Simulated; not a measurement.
# Phonon calculation, with input and output: CdTe (part 1 of 2)

The run: phonon calculation of CdTe (P6₃mc, 4 atoms in the cell). Method and program: DFT, PBEsol, plane waves, PAW, no spin polarisation.

The structure derives from a Materials Project entry. Some settings of this run were made unusual or wrong on purpose. Figures and captions count atoms from 1; the log counts them from 0 in places.

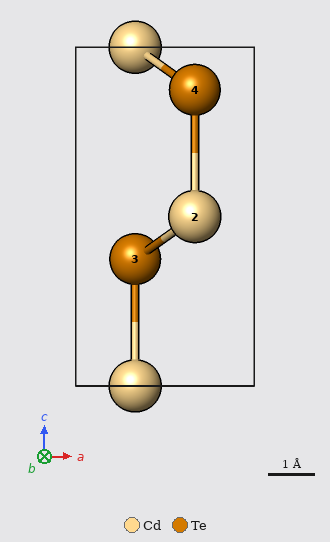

*The structure as given in the input (ball-and-stick view of the cell of the calculation, along the b axis; atoms are numbered from 1 in the order of the input). An atom can appear more than once, as a periodic image.*

Near neighbours in the periodic cell (some may lie outside the picture): Cd has 4 Te at 2.81 to 2.82 Å; Te has 4 Cd at 2.81 to 2.82 Å.

**Input**
```yaml
crystal:
  lattice:
    - [4.58461657185, 0.0, 0.0]
    - [-2.29230828593, 3.97039441784, 0.0]
    - [0.0, 0.0, 7.51883865944]
  atoms:
    - { symbol: Cd, position: [0.333333333333, 0.666666666667, 0.000283377367] }
    - { symbol: Cd, position: [0.666666666667, 0.333333333333, 0.500283377367] }
    - { symbol: Te, position: [0.333333333333, 0.666666666667, 0.374716622633] }
    - { symbol: Te, position: [0.666666666667, 0.333333333333, 0.874716622633] }
kpoints:
  mp_grid: { grid: [6, 5, 5] }
scf:
  occupations: { method: fixed }
  max_iter: 80
hamiltonian:
  xc: pbesol
  pseudopotentials: { kind: paw }
phonons:
  supercell: [1, 1, 1]
```

Machine: 1 thread of AMD EPYC (Zen 5), 32 GiB of memory available, shared host.

Run as:
```bash
dft run input.yaml --threads 1 --pin off --max-ram 3072MiB --backend cpu --events-out ev --progress --plain --runs-dir out
```

**Log**
```
Warning: crystal.symmetry: narrowed to the stabiliser of the k-point mesh — unitary ops 12 → 2; excluded 10 operations that carry a point of the 6×5×5 mesh (shift [0, 0, 0]) off the mesh (the run samples exactly the mesh kpoints.mp_grid names, as under crystal.symmetry.detect: false, and its converged state has the mesh's symmetry, not the crystal's; ε∞, the Born charges and the force constants of a linear response (`dielectric:` by the response, `phonons.method: dfpt`) are averaged over those of the crystal's operations that the state keeps within a tolerance, where `mesh_tensors`, `unaveraged_element` or `gamma_mean_max_change_ev_ang2` stands beside them; a row that `dielectric.field_direction` solves alone is averaged likewise, with nothing beside; a Γ-centred mesh of equal divisions is mapped onto itself by every operation and keeps the whole group, as does a half-shifted one under kpoints.further_shifts: images)
Engine: dft, x86_64-unknown-linux-gnu
Pseudopotentials: kind: paw
Pseudopotential: Cd, paw, valence charge 20, recommended cutoff 420 eV (normal), Cd.paw
Pseudopotential: Te, paw, valence charge 16, recommended cutoff 420 eV (normal), Te.paw
Functional definition: PBEsol
  exchange = pbesol_x
  correlation = pbesol_c
Crystal: 4 atoms, lattice volume = 136.863 Å³
Basis set: ecut = 420 eV, 2707 PW (Γ), exchange–correlation on 64×64×108 points (8 copies of the dense FFT grid, shifted against one another)
Bands: 44, of which v1, the nominal top of the filled ones, is band 36 counted from 1 (35 counted from 0)
Symmetry: 2 space group operations
k-points: 48 of 150 (time reversal used)
Non-local potential: Cd, projectors of the file, l = 0: 3, l = 1: 2, l = 2: 2, l = 3: 1
Non-local potential: Te, projectors of the file, l = 0: 2, l = 1: 2, l = 2: 2, l = 3: 2
PAW form: soft (Blöchl's): semilocal exchange-correlation on the pseudo side does not see the compensation charge
PAW frozen core: Cd, regenerated for the run's functional, and the local potential with it (the file was generated under x = pbe(κ = 0.804, μ = 0.2195149727645171), c = pbe(β = 0.06672455060314922))
PAW frozen core: Te, regenerated for the run's functional, and the local potential with it (the file was generated under x = pbe(κ = 0.804, μ = 0.2195149727645171), c = pbe(β = 0.06672455060314922))
PAW one-centre angular grid: Cd, 590 points (default); XC on 64 Gauss nodes
PAW one-centre angular grid: Te, 590 points (default); XC on 64 Gauss nodes
Initial density: superposition of atomic densities (neutral atoms: chi_scale 0, normalization atom), corrected by the library's trained network
Initial wavefunctions: pseudopotential atomic-orbital guess
Functional: x = pbesol(κ = 0.804, μ = 0.12345679012345678), c = pbesol(β = 0.046)
SCF iter   1: F=—  HF=-30172.671967 eV  |F-HF|=—  |Δ(HF+E_count)|=         —  Δρ=3.69e-3  dr2=2.39e-2  ethr=1.77e-3  ⟨swp⟩=5.0  Hψ=6689  notcnv=0  defer=286
preconditioner: auto → Resta (q_TF=auto, 2.451 Å⁻¹)  ε∞=3.9  [insulator: Δε(μ)=0.655 eV  Ē_g=11.271 eV  n_scr=34 (ndim 8)  ℏωp=19.0 eV  f_vac=0.189  ε∞_Penn≈3.9]
SCF iter   2: F=—  HF=-30172.665325 eV  |F-HF|=—  |Δ(HF+E_count)|=   6.64e-3  Δρ=1.52e-3  dr2=5.47e-3  ethr=3.32e-5  ⟨swp⟩=2.0  Hψ=3446  notcnv=0  defer=288
SCF iter   3: F=—  HF=-30172.664533 eV  |F-HF|=—  |Δ(HF+E_count)|=   7.92e-4  Δρ=3.69e-4  dr2=3.37e-4  ethr=7.60e-6  ⟨swp⟩=2.6  Hψ=2982  notcnv=0  defer=288
SCF iter   4: F=—  HF=-30172.664692 eV  |F-HF|=—  |Δ(HF+E_count)|=   1.59e-4  Δρ=1.66e-4  dr2=6.64e-5  ethr=4.68e-7  ⟨swp⟩=2.0  Hψ=3362  notcnv=0  defer=288
SCF iter   5: F=—  HF=-30172.664759 eV  |F-HF|=—  |Δ(HF+E_count)|=   6.65e-5  Δρ=6.17e-5  dr2=9.64e-6  ethr=9.22e-8  ⟨swp⟩=2.0  Hψ=2838  notcnv=0  defer=241
SCF iter   6: F=—  HF=-30172.664780 eV  |F-HF|=—  |Δ(HF+E_count)|=   2.16e-5  Δρ=2.24e-5  dr2=7.30e-7  ethr=1.34e-8  ⟨swp⟩=2.0  Hψ=2837  notcnv=0  defer=192
SCF iter   7: F=—  HF=-30172.664772 eV  |F-HF|=—  |Δ(HF+E_count)|=   7.89e-6  Δρ=6.56e-6  dr2=5.89e-8  ethr=1.01e-9  ⟨swp⟩=2.0  Hψ=3317  notcnv=0  defer=162
SCF iter   8: F=—  HF=-30172.664772 eV  |F-HF|=—  |Δ(HF+E_count)|=   8.52e-8  Δρ=1.51e-6  dr2=3.98e-9  ethr=8.18e-11  ⟨swp⟩=2.0  Hψ=2837  notcnv=0  defer=162
SCF iter   9: F=—  HF=-30172.664773 eV  |F-HF|=—  |Δ(HF+E_count)|=   6.23e-9  Δρ=5.04e-7  dr2=3.18e-10  ethr=5.52e-12  ⟨swp⟩=2.0  Hψ=3317  notcnv=0  defer=162
SCF iter  10: F=-30172.664773 eV  HF=-30172.664773 eV  |F-HF|=7.28e-12  |Δ(HF+E_count)|=  3.64e-11  Δρ=1.41e-7  dr2=2.44e-11  ethr=1.00e-12  ⟨swp⟩=13.0  Hψ=12326  notcnv=0
SCF 1 converged in 10 iterations: F = -30172.664773 eV  dr2 = 2.44e-11
  greatest PAW one-centre occupation: 1.000 electrons in one spin orbital (limit 2), on the Cd atom at site 1 (counted from 0), in its partial waves of l = 0
Symmetry: 1 space group operations
k-points: 76 of 150 (time reversal used)
Initial density: handed on by an earlier stage of this run
Initial wavefunctions: those handed on with the density
iter 1 solved again at ethr=1.31e-7 eV; its pass at ethr=3.10e-3 eV (dr2=9.43e-5 eV) is discarded
SCF iter   1: F=—  HF=-30172.664736 eV  |F-HF|=—  |Δ(HF+E_count)|=         —  Δρ=6.72e-5  dr2=2.92e-6  ethr=1.31e-7  ⟨swp⟩=2.8  Hψ=12547  notcnv=0  defer=299
preconditioner: auto → Resta (q_TF=auto, 2.451 Å⁻¹)  ε∞=3.8  [insulator: Δε(μ)=0.682 eV  Ē_g=11.297 eV  n_scr=34 (ndim 8)  ℏωp=19.0 eV  f_vac=0.183  ε∞_Penn≈3.8]
SCF iter   2: F=—  HF=-30172.664753 eV  |F-HF|=—  |Δ(HF+E_count)|=   1.66e-5  Δρ=3.04e-5  dr2=4.31e-7  ethr=4.06e-9  ⟨swp⟩=2.0  Hψ=4470  notcnv=0  defer=223
SCF iter   3: F=—  HF=-30172.664753 eV  |F-HF|=—  |Δ(HF+E_count)|=   1.31e-8  Δρ=7.90e-6  dr2=4.79e-8  ethr=5.98e-10  ⟨swp⟩=2.0  Hψ=4761  notcnv=0  defer=223
SCF iter   4: F=—  HF=-30172.664753 eV  |F-HF|=—  |Δ(HF+E_count)|=   1.45e-8  Δρ=1.33e-6  dr2=2.68e-9  ethr=6.65e-11  ⟨swp⟩=2.1  Hψ=3787  notcnv=0  defer=223
SCF iter   5: F=—  HF=-30172.664753 eV  |F-HF|=—  |Δ(HF+E_count)|=   1.10e-9  Δρ=7.72e-7  dr2=6.56e-10  ethr=3.72e-12  ⟨swp⟩=2.1  Hψ=5846  notcnv=0  defer=223
SCF iter   6: F=—  HF=-30172.664753 eV  |F-HF|=—  |Δ(HF+E_count)|=  6.18e-11  Δρ=1.44e-7  dr2=3.70e-11  ethr=1.00e-12  ⟨swp⟩=2.0  Hψ=5705  notcnv=0  defer=223
SCF iter   7: F=-30172.664753 eV  HF=-30172.664753 eV  |F-HF|=7.28e-12  |Δ(HF+E_count)|=  3.27e-11  Δρ=4.34e-8  dr2=3.01e-12  ethr=1.00e-12  ⟨swp⟩=6.0  Hψ=14287  notcnv=0
SCF 2 converged in 7 iterations: F = -30172.664753 eV  dr2 = 3.01e-12
  greatest PAW one-centre occupation: 1.000 electrons in one spin orbital (limit 2), on the Cd atom at site 0 (counted from 0), in its partial waves of l = 0
iter 1 solved again at ethr=1.29e-12 eV; its pass at ethr=3.10e-3 eV (dr2=9.27e-10 eV) is discarded
SCF iter   1: F=—  HF=-30172.664750 eV  |F-HF|=—  |Δ(HF+E_count)|=         —  Δρ=9.40e-7  dr2=4.58e-10  ethr=1.29e-12  ⟨swp⟩=3.0  Hψ=13535  notcnv=0  defer=223
preconditioner: auto → Resta (q_TF=auto, 2.451 Å⁻¹)  ε∞=3.8  [insulator: Δε(μ)=0.682 eV  Ē_g=11.296 eV  n_scr=34 (ndim 8)  ℏωp=19.0 eV  f_vac=0.183  ε∞_Penn≈3.8]
SCF iter   2: F=—  HF=-30172.664766 eV  |F-HF|=—  |Δ(HF+E_count)|=   1.57e-5  Δρ=4.41e-7  dr2=6.95e-11  ethr=1.00e-12  ⟨swp⟩=2.0  Hψ=5856  notcnv=0  defer=223
SCF iter   3: F=—  HF=-30172.664766 eV  |F-HF|=—  |Δ(HF+E_count)|=  2.55e-11  Δρ=1.43e-7  dr2=1.25e-11  ethr=1.00e-12  ⟨swp⟩=1.0  Hψ=3120  notcnv=0  defer=223
SCF iter   4: F=-30172.664766 eV  HF=-30172.664766 eV  |F-HF|=3.64e-12  |Δ(HF+E_count)|=  1.09e-11  Δρ=2.24e-8  dr2=1.24e-12  ethr=1.00e-12  ⟨swp⟩=6.0  Hψ=12326  notcnv=0
SCF 3 converged in 4 iterations: F = -30172.664766 eV  dr2 = 1.24e-12
iter 1 solved again at ethr=1.31e-7 eV; its pass at ethr=3.10e-3 eV (dr2=9.43e-5 eV) is discarded
SCF iter   1: F=—  HF=-30172.664740 eV  |F-HF|=—  |Δ(HF+E_count)|=         —  Δρ=6.72e-5  dr2=2.92e-6  ethr=1.31e-7  ⟨swp⟩=2.8  Hψ=12540  notcnv=0  defer=296
SCF iter   2: F=—  HF=-30172.664758 eV  |F-HF|=—  |Δ(HF+E_count)|=   1.72e-5  Δρ=3.04e-5  dr2=4.30e-7  ethr=4.06e-9  ⟨swp⟩=2.0  Hψ=4427  notcnv=0  defer=223
SCF iter   3: F=—  HF=-30172.664758 eV  |F-HF|=—  |Δ(HF+E_count)|=   1.30e-8  Δρ=7.91e-6  dr2=4.79e-8  ethr=5.98e-10  ⟨swp⟩=2.1  Hψ=4761  notcnv=0  defer=223
SCF iter   4: F=—  HF=-30172.664758 eV  |F-HF|=—  |Δ(HF+E_count)|=   1.46e-8  Δρ=1.32e-6  dr2=2.66e-9  ethr=6.66e-11  ⟨swp⟩=2.0  Hψ=3796  notcnv=0  defer=223
SCF iter   5: F=—  HF=-30172.664758 eV  |F-HF|=—  |Δ(HF+E_count)|=   1.12e-9  Δρ=7.75e-7  dr2=6.64e-10  ethr=3.70e-12  ⟨swp⟩=2.1  Hψ=5846  notcnv=0  defer=223
SCF iter   6: F=—  HF=-30172.664758 eV  |F-HF|=—  |Δ(HF+E_count)|=  5.46e-11  Δρ=1.45e-7  dr2=3.77e-11  ethr=1.00e-12  ⟨swp⟩=2.0  Hψ=5709  notcnv=0  defer=223
SCF iter   7: F=-30172.664758 eV  HF=-30172.664758 eV  |F-HF|=0.00e0  |Δ(HF+E_count)|=  2.55e-11  Δρ=4.38e-8  dr2=3.02e-12  ethr=1.00e-12  ⟨swp⟩=6.0  Hψ=14288  notcnv=0
SCF 4 converged in 7 iterations: F = -30172.664758 eV  dr2 = 3.02e-12
iter 1 solved again at ethr=1.29e-12 eV; its pass at ethr=3.10e-3 eV (dr2=9.28e-10 eV) is discarded
SCF iter   1: F=—  HF=-30172.664745 eV  |F-HF|=—  |Δ(HF+E_count)|=         —  Δρ=9.42e-7  dr2=4.63e-10  ethr=1.29e-12  ⟨swp⟩=3.0  Hψ=13551  notcnv=0  defer=223
SCF iter   2: F=—  HF=-30172.664761 eV  |F-HF|=—  |Δ(HF+E_count)|=   1.57e-5  Δρ=4.42e-7  dr2=7.04e-11  ethr=1.00e-12  ⟨swp⟩=2.0  Hψ=5856  notcnv=0  defer=223
SCF iter   3: F=—  HF=-30172.664761 eV  |F-HF|=—  |Δ(HF+E_count)|=  2.18e-11  Δρ=1.43e-7  dr2=1.27e-11  ethr=1.00e-12  ⟨swp⟩=1.0  Hψ=3120  notcnv=0  defer=223
SCF iter   4: F=-30172.664761 eV  HF=-30172.664761 eV  |F-HF|=1.09e-11  |Δ(HF+E_count)|=  7.28e-12  Δρ=2.28e-8  dr2=1.29e-12  ethr=1.00e-12  ⟨swp⟩=6.0  Hψ=12258  notcnv=0
SCF 5 converged in 4 iterations: F = -30172.664761 eV  dr2 = 1.29e-12
iter 1 solved again at ethr=1.56e-7 eV; its pass at ethr=3.10e-3 eV (dr2=1.12e-4 eV) is discarded
SCF iter   1: F=—  HF=-30172.664744 eV  |F-HF|=—  |Δ(HF+E_count)|=         —  Δρ=7.01e-5  dr2=6.75e-6  ethr=1.56e-7  ⟨swp⟩=3.0  Hψ=12564  notcnv=0  defer=317
SCF iter   2: F=—  HF=-30172.664765 eV  |F-HF|=—  |Δ(HF+E_count)|=   2.13e-5  Δρ=3.23e-5  dr2=1.38e-6  ethr=9.37e-9  ⟨swp⟩=2.0  Hψ=4452  notcnv=0  defer=223
SCF iter   3: F=—  HF=-30172.664765 eV  |F-HF|=—  |Δ(HF+E_count)|=   2.94e-7  Δρ=8.72e-6  dr2=1.91e-7  ethr=1.92e-9  ⟨swp⟩=2.2  Hψ=4006  notcnv=0  defer=223
SCF iter   4: F=—  HF=-30172.664765 eV  |F-HF|=—  |Δ(HF+E_count)|=   2.78e-8  Δρ=2.70e-6  dr2=1.44e-8  ethr=2.65e-10  ⟨swp⟩=2.0  Hψ=4201  notcnv=0  defer=223
SCF iter   5: F=—  HF=-30172.664765 eV  |F-HF|=—  |Δ(HF+E_count)|=  9.82e-10  Δρ=1.22e-6  dr2=1.97e-9  ethr=2.01e-11  ⟨swp⟩=2.0  Hψ=5477  notcnv=0  defer=223
SCF iter   6: F=—  HF=-30172.664765 eV  |F-HF|=—  |Δ(HF+E_count)|=  9.90e-10  Δρ=3.51e-7  dr2=2.26e-10  ethr=2.73e-12  ⟨swp⟩=2.1  Hψ=5543  notcnv=0  defer=223
SCF iter   7: F=—  HF=-30172.664765 eV  |F-HF|=—  |Δ(HF+E_count)|=  2.11e-10  Δρ=1.09e-7  dr2=2.10e-11  ethr=1.00e-12  ⟨swp⟩=2.8  Hψ=5167  notcnv=0  defer=223
SCF iter   8: F=-30172.664765 eV  HF=-30172.664765 eV  |F-HF|=3.64e-12  |Δ(HF+E_count)|=  4.00e-11  Δρ=3.19e-8  dr2=1.53e-12  ethr=1.00e-12  ⟨swp⟩=6.0  Hψ=13898  notcnv=0
SCF 6 converged in 8 iterations: F = -30172.664765 eV  dr2 = 1.53e-12
iter 1 solved again at ethr=1.19e-12 eV; its pass at ethr=3.10e-3 eV (dr2=8.57e-10 eV) is discarded
SCF iter   1: F=—  HF=-30172.664732 eV  |F-HF|=—  |Δ(HF+E_count)|=         —  Δρ=9.54e-7  dr2=5.01e-10  ethr=1.19e-12  ⟨swp⟩=3.0  Hψ=13650  notcnv=0  defer=223
preconditioner: auto → Resta (q_TF=auto, 2.451 Å⁻¹)  ε∞=3.8  [insulator: Δε(μ)=0.684 eV  Ē_g=11.296 eV  n_scr=34 (ndim 8)  ℏωp=19.0 eV  f_vac=0.183  ε∞_Penn≈3.8]
SCF iter   2: F=—  HF=-30172.664748 eV  |F-HF|=—  |Δ(HF+E_count)|=   1.55e-5  Δρ=4.75e-7  dr2=7.93e-11  ethr=1.00e-12  ⟨swp⟩=2.0  Hψ=5856  notcnv=0  defer=223
SCF iter   3: F=—  HF=-30172.664748 eV  |F-HF|=—  |Δ(HF+E_count)|=  2.18e-11  Δρ=1.48e-7  dr2=1.33e-11  ethr=1.00e-12  ⟨swp⟩=1.0  Hψ=3120  notcnv=0  defer=223
SCF iter   4: F=-30172.664748 eV  HF=-30172.664748 eV  |F-HF|=0.00e0  |Δ(HF+E_count)|=  1.09e-11  Δρ=2.42e-8  dr2=1.47e-12  ethr=1.00e-12  ⟨swp⟩=6.0  Hψ=13364  notcnv=0
SCF 7 converged in 4 iterations: F = -30172.664748 eV  dr2 = 1.47e-12
iter 1 solved again at ethr=1.30e-8 eV; its pass at ethr=3.10e-3 eV (dr2=9.39e-6 eV) is discarded
```

Timing: of two timed runs behind this, the shorter needed 23 s of wall time and the longer 1.7 min, on one thread of AMD EPYC 9R45 (Zen 5). Of these: PBEsol phonon run, 23 s. The machines were shared with other jobs. The program was a development build.
